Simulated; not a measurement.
Given this structure:

```
Zr F
1.0
     4.23102    0.00000    0.00000
     0.00000    4.23102    0.00000
     0.00000    0.00000   19.58560
Zr F
1 4
Direct
  0.00000 0.00000 0.49926
  0.00341 0.00341 0.59934
  0.50341 0.00341 0.50000
  0.00341 0.50341 0.50000
  0.00341 0.00341 0.40066
```

Q: Characterise the structure given above.

A: The structure is one of ZrF₄. It has 5 atoms to the cell (1 Zr, 4 F). The polyhedra are ZrF6 octahedra; they share corners. The Zr atoms are each bonded to six F in a distorted octahedral arrangement at 1.93 to 2.13 Å. The contacts within bonding distance build ZrF4 layers parallel to (001).

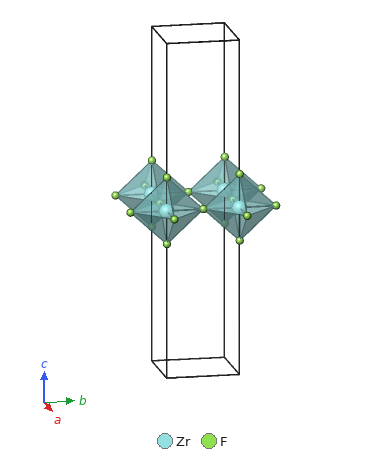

The figure gives a polyhedral picture of the atoms, viewed slightly off an axis. The parallelepiped is the simulation cell. Some neighbours outside the box are added.

Provenance: a structure listed in the Materials Project. The cell was then strained or its atoms displaced on purpose. An electronic-structure calculation with the program was run on it.

At this level of theory the cell isn't at rest (forces up to 1.6 eV/Å), so its distances can differ from those at equilibrium, the more so the softer the solid.

The LDA single point behind this (5 atoms in its input) took 16 s of wall time on one thread (processor not recorded). Command: `dft run input.yaml --threads 1 --pin off --max-ram 1228MiB --backend cpu --events-out ev --progress --plain --runs-dir out`. The program was a development build.
